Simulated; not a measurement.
## Two runs on KCl

System: KCl (Pm-3m, 2 atoms in the cell).
Method of the first run: DFT LDA, scalar-relativistic, plane waves, PAW, no spin polarisation.

The structure derives from a Materials Project entry. Text and figures count atoms from 1; the logs count them from 0 in places.

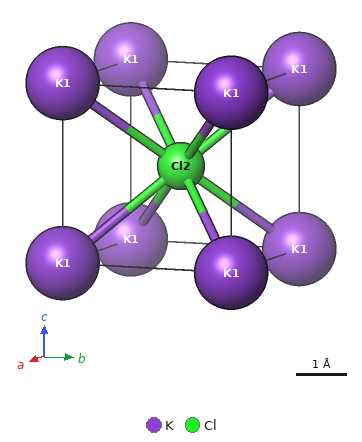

The structure (ball-and-stick view of the cell of the calculation, seen slightly off an axis; atoms are numbered from 1 in the order of the input).

**Input file, the first run**
```yaml
crystal:
  lattice:
    - [3.6472362, 0.0, 0.0]
    - [0.0, 3.6472362, 0.0]
    - [0.0, 0.0, 3.6472362]
  atoms:
    - { symbol: K, position: [0.0, 0.0, 0.0] }
    - { symbol: Cl, position: [0.5, 0.5, 0.5] }
basis:
  ecutwfc: 420
kpoints:
  mp_grid: { grid: [6, 6, 6] }
hamiltonian:
  xc: lda
scf:
  occupations: { method: gaussian, width: 0.05 }
output:
  forces: true
  stress: true
  eigenvalues: true
```

Hardware: 1 thread of an Arm (aarch64) CPU, shared host.

**Output, shortened to warnings, some set-up lines, iterations and results (the first run)**
```
Basis set: ecut = 420 eV, 949 PW (Γ)
Symmetry: 48 space group operations
k-points: 20 of 216
Initial density: superposition of atomic densities (neutral atoms: chi_scale 0, normalization atom), corrected by the library's trained network
[...]
SCF iter   1: F=—  HF=-2544.239955 eV  |F-HF|=—  |Δ(HF+E_count)|=         —  Δρ=7.25e-3  dr2=2.43e-2  ethr=1.77e-3  ⟨swp⟩=5.7  Hψ=1522  notcnv=0
SCF iter   2: F=—  HF=-2544.231319 eV  |F-HF|=—  |Δ(HF+E_count)|=   8.64e-3  Δρ=3.25e-3  dr2=2.27e-3  ethr=1.52e-4  ⟨swp⟩=2.3  Hψ=555  notcnv=0
SCF iter   3: F=—  HF=-2544.230650 eV  |F-HF|=—  |Δ(HF+E_count)|=   6.69e-4  Δρ=1.06e-3  dr2=2.94e-4  ethr=1.42e-5  ⟨swp⟩=2.1  Hψ=372  notcnv=0
SCF iter   4: F=—  HF=-2544.230563 eV  |F-HF|=—  |Δ(HF+E_count)|=   8.65e-5  Δρ=9.90e-5  dr2=3.04e-6  ethr=1.84e-6  ⟨swp⟩=2.1  Hψ=313  notcnv=0
SCF iter   5: F=—  HF=-2544.230559 eV  |F-HF|=—  |Δ(HF+E_count)|=   4.21e-6  Δρ=1.64e-5  dr2=2.98e-8  ethr=1.90e-8  ⟨swp⟩=2.4  Hψ=374  notcnv=0
SCF iter   6: F=-2544.230559 eV  HF=-2544.230559 eV  |F-HF|=6.49e-10  |Δ(HF+E_count)|=   4.62e-9  Δρ=1.40e-6  dr2=8.59e-10  ethr=1.86e-10  ⟨swp⟩=2.1  Hψ=749  notcnv=0
SCF 1 converged in 6 iterations: F = -2544.230559 eV  dr2 = 8.59e-10
SCF converged after 6 iterations
Free energy (F): -2544.230559 eV
Harris-Foulkes:  -2544.230559 eV  (|F-HF|=6.49e-10)
Internal energy: -2544.230559 eV  (E = F + TS)
E sigma→0 (E₀):  -2544.230559 eV
Fermi energy:    5.740226 eV
--- Per-component energies (eV) ---
  E_band       = -102.091912
  E_kinetic    = 416.151095
  E_local      = -693.187551  (includes V_loc(G=0)·N_el)
  E_nonlocal   = 45.620897
  E_hartree    = 222.173484
  E_xc         = -239.886054
  E_vxc        = -286.291193  (∫ρ·V_xc dr)
  E_paw        = -1367.959519  (= ΣΔE_a)
  E_vpaw       = -28.731896  (= ΣTr[D̂ρ^β])
  E_aug_tail   = 0.000094  (compensation charges beyond the density's cutoff)
  E_ewald      = -927.590996
  E_core_change = 0.447992  (= ΣΔE_core)
  E_smearing   = -0.000000  (= −TS)
  E_closure    = 0.000000  (closes the sum)
  Σ components = -2544.230559   (vs F -2544.230559, Δ=0.00e0)
--- Forces (eV/Å), atoms counted from 1 ---
  atom   1  K     -0.00000000     0.00000000     0.00000000
  atom   2  Cl     0.00000000     0.00000000     0.00000000
  max |Σ_I F_I| component: 1.84e-30 eV/Å
--- Stress (GPa, compression-positive) ---
       -0.258530       0.000000       0.000000
        0.000000      -0.258530       0.000000
        0.000000      -0.000000      -0.258530
  P = ⅓ Tr σ = -0.2585 GPa (-2.585 kbar)
```

The second run used a changed input.

**The two runs side by side**

```csv
quantity,the first run,the second run
outcome,converged,converged
free energy per atom (eV),−1272.1153,−1272.1014
gap on the mesh (eV),5.07,4.67
pressure (GPa),−0.26,−1.50
volume per atom (Å³),24.26,25.54
largest force (eV/Å),0.000,0.000
SCF iterations,6,6
irreducible k-points,20,40
plane waves at Γ,949,997
wall time (shared host),0.76 s,1.3 s
```

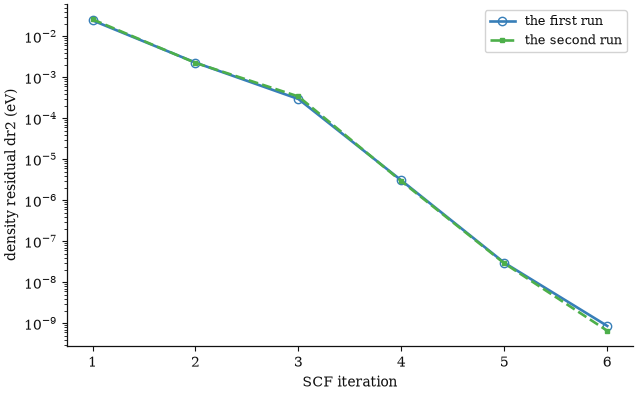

Convergence of the two runs: density residual dr2 against the SCF iteration. The first run takes 6 iterations in all, and the second run takes 6.

What was changed in the input?

The change (lines with − go, lines with + come):
```diff
-    - [0.0, 0.0, 3.6472362]
+    - [0.0, 0.0, 3.839196]
```

With the same functional and potentials, the second run lies 13.9 meV per atom higher. The gap on the mesh goes from 5.07 to 4.67 eV. The pressure goes from −0.26 to −1.50 GPa. The volume per atom goes from 24.26 to 25.54 Å³. The number of SCF iterations is the same. The irreducible k-points go from 20 to 40. The plane waves at Γ go from 949 to 997.

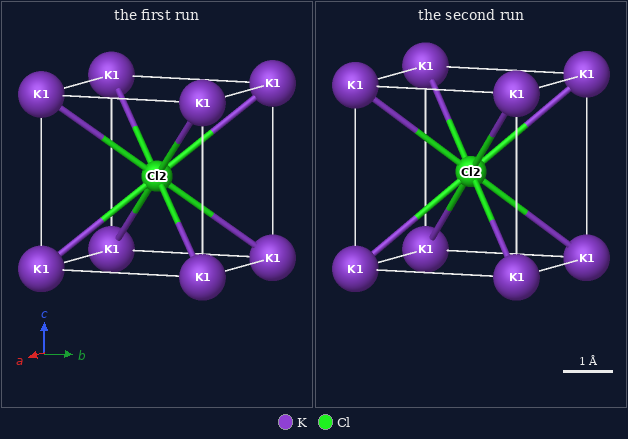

The two input geometries at one scale (ball-and-stick view of the cell of the calculation, seen slightly off an axis). The atoms keep their places relative to the cell (all moves are under 0.005 Å). Cell: a = b stay at 3.647 Å, c 3.647 → 3.839 Å (+5.3 %). Volume +5.3 %. Among the contacts that change: K1–Cl2 3.159 → 3.215 Å.

**Output, shortened to warnings, some set-up lines, iterations and results (the second run)**
```
Basis set: ecut = 420 eV, 997 PW (Γ)
Symmetry: 16 space group operations
k-points: 40 of 216
Initial density: superposition of atomic densities (neutral atoms: chi_scale 0, normalization atom), corrected by the library's trained network
[...]
SCF iter   1: F=—  HF=-2544.212354 eV  |F-HF|=—  |Δ(HF+E_count)|=         —  Δρ=7.12e-3  dr2=2.58e-2  ethr=1.77e-3  ⟨swp⟩=5.8  Hψ=3022  notcnv=0
SCF iter   2: F=—  HF=-2544.203559 eV  |F-HF|=—  |Δ(HF+E_count)|=   8.79e-3  Δρ=3.17e-3  dr2=2.24e-3  ethr=1.61e-4  ⟨swp⟩=2.1  Hψ=1065  notcnv=0
SCF iter   3: F=—  HF=-2544.202898 eV  |F-HF|=—  |Δ(HF+E_count)|=   6.61e-4  Δρ=1.12e-3  dr2=3.39e-4  ethr=1.40e-5  ⟨swp⟩=2.5  Hψ=763  notcnv=0
SCF iter   4: F=—  HF=-2544.202797 eV  |F-HF|=—  |Δ(HF+E_count)|=   1.01e-4  Δρ=8.96e-5  dr2=2.90e-6  ethr=2.12e-6  ⟨swp⟩=2.0  Hψ=672  notcnv=0
SCF iter   5: F=—  HF=-2544.202798 eV  |F-HF|=—  |Δ(HF+E_count)|=   6.72e-7  Δρ=1.66e-5  dr2=2.89e-8  ethr=1.81e-8  ⟨swp⟩=2.4  Hψ=725  notcnv=0
SCF iter   6: F=-2544.202798 eV  HF=-2544.202798 eV  |F-HF|=4.64e-10  |Δ(HF+E_count)|=   4.26e-9  Δρ=1.24e-6  dr2=6.55e-10  ethr=1.81e-10  ⟨swp⟩=1.9  Hψ=1533  notcnv=0
SCF 1 converged in 6 iterations: F = -2544.202798 eV  dr2 = 6.55e-10
SCF converged after 6 iterations
Free energy (F): -2544.202798 eV
Harris-Foulkes:  -2544.202798 eV  (|F-HF|=4.64e-10)
Internal energy: -2544.202798 eV  (E = F + TS)
E sigma→0 (E₀):  -2544.202798 eV
Fermi energy:    5.168692 eV
--- Per-component energies (eV) ---
  E_band       = -109.562780
  E_kinetic    = 415.370285
  E_local      = -716.657690  (includes V_loc(G=0)·N_el)
  E_nonlocal   = 45.544935
  E_hartree    = 230.332496
  E_xc         = -239.516591
  E_vxc        = -285.808703  (∫ρ·V_xc dr)
  E_paw        = -1367.909772  (= ΣΔE_a)
  E_vpaw       = -28.677349  (= ΣTr[D̂ρ^β])
  E_aug_tail   = 0.000095  (compensation charges beyond the density's cutoff)
  E_ewald      = -911.814548
  E_core_change = 0.447992  (= ΣΔE_core)
  E_smearing   = -0.000000  (= −TS)
  E_closure    = -0.000000  (closes the sum)
  Σ components = -2544.202798   (vs F -2544.202798, Δ=0.00e0)
--- Forces (eV/Å), atoms counted from 1 ---
  atom   1  K      0.00000000     0.00000000     0.00000000
  atom   2  Cl     0.00000000    -0.00000000     0.00000000
  max |Σ_I F_I| component: 5.13e-30 eV/Å
--- Stress (GPa, compression-positive) ---
       -0.693402       0.000000       0.000000
        0.000000      -0.693402       0.000000
        0.000000       0.000000      -3.111830
  P = ⅓ Tr σ = -1.4995 GPa (-14.995 kbar)
```
